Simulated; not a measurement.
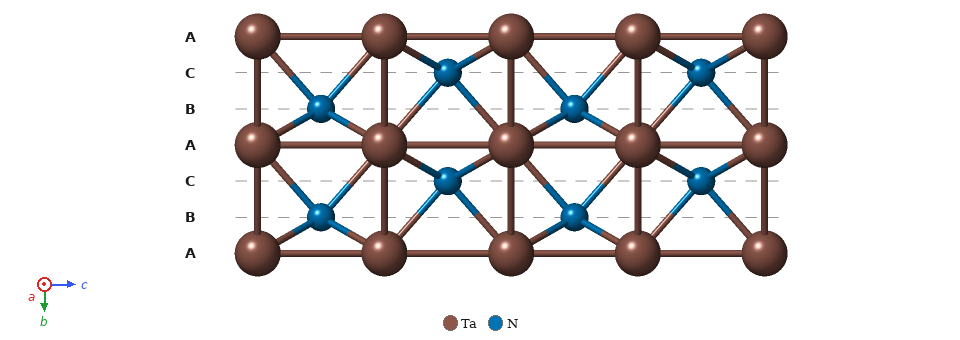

The picture looks along a close-packed row of the hexagonal mesh; c points to the right. The dashed lines mark the three columns A (0, 0), B (1/3, 2/3) and C (2/3, 1/3). The sequence starts with the first layer at or above the cell's origin.

TaN. Coordinates: the input geometry of an electronic-structure calculation (not necessarily at equilibrium).

### Read off the stacking sequence over one period.

Ta(A) – N(B) – Ta(A) – N(C) (four layers in 5.92 Å).

### How are the N layers alone stacked?

N layers alone: BC, the hexagonal close-packed type.

### Which positions between or in the N layers do the other atoms fill?

Ta: two octahedral sites, counted in one hexagonal cell.

Heights of the layers:

```json
{"layer": "1", "atoms (column)": "Ta(A)", "height (Å)": "0.00", "to next (Å)": "1.48"}
{"layer": "2", "atoms (column)": "N(B)", "height (Å)": "1.48", "to next (Å)": "1.48"}
{"layer": "3", "atoms (column)": "Ta(A)", "height (Å)": "2.96", "to next (Å)": "1.48"}
{"layer": "4", "atoms (column)": "N(C)", "height (Å)": "4.44", "to next (Å)": "1.48"}
```

The run behind this (4 atoms in its input) needed 72 s (wall time) on one thread (processor not recorded). Launch command: `dft run input.yaml --threads 1 --pin off --max-ram 4096MiB --backend cpu --events-out ev --progress --plain --runs-dir out`. The program was a development build.
